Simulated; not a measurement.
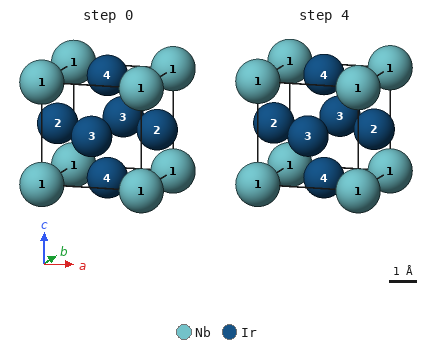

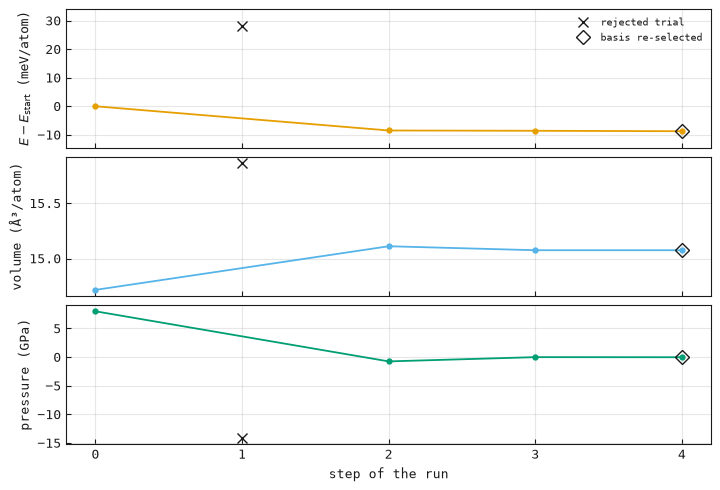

First and last geometry of a relaxation of a crystal of NbIr3 (built on the database_221 type) (coarse preliminary run), with the history of the run. The picture is a spheres-only view of the cell of the calculation, seen slightly off an axis.

Case: structure reported for this formula (Pm-3m, No. 221).

The calculation used an electronic-structure code, DFT PBE, scalar-relativistic, plane waves, PAW. Set-up: plane-wave cutoff 420 eV; k-point mesh 4 × 4 × 4; occupations gaussian; smearing width 0.1 eV; no spin polarisation; cell and atoms relaxed; force threshold 0.04 eV/Å; at most 70 steps.

What do the curves and the structures tell?

Answer. It converged. No atom moves by more than 0.005 Å relative to the cell. Cell: a = b = c 3.890 → 3.921 Å (+0.8 %). Volume +2.4 %. Some distances before and after: Ir2–Ir3 2.751 → 2.773 Å, Nb1–Ir2 2.751 → 2.773 Å. The space group stays Pm-3m (No. 221). The energy falls by 8.7 meV per atom in 2 accepted moves (4 points after the start). All forces vanish by symmetry, so only the cell relaxes. The pressure goes from 8.00 to −0.02 GPa. The line search rejected the trial step at point 1 of the run. At 1 point the geometry stayed and the basis and grid were re-selected for the new cell (energy shift of 0.2 meV per atom at most each time).

Limits of the set-up: the k-point mesh is coarse for a cell with partly filled bands.

Run time: the PBE cell relaxation behind this (4 atoms in its input) took 6.6 s of wall time on one thread of Arm Neoverse V2, with a peak memory of 0.32 GiB. Command: `dft run input.yaml --threads 1 --pin off --max-ram 2560MiB --backend cpu --events-out ev --progress --plain --runs-dir out`. The host was shared, and the program was a development build.
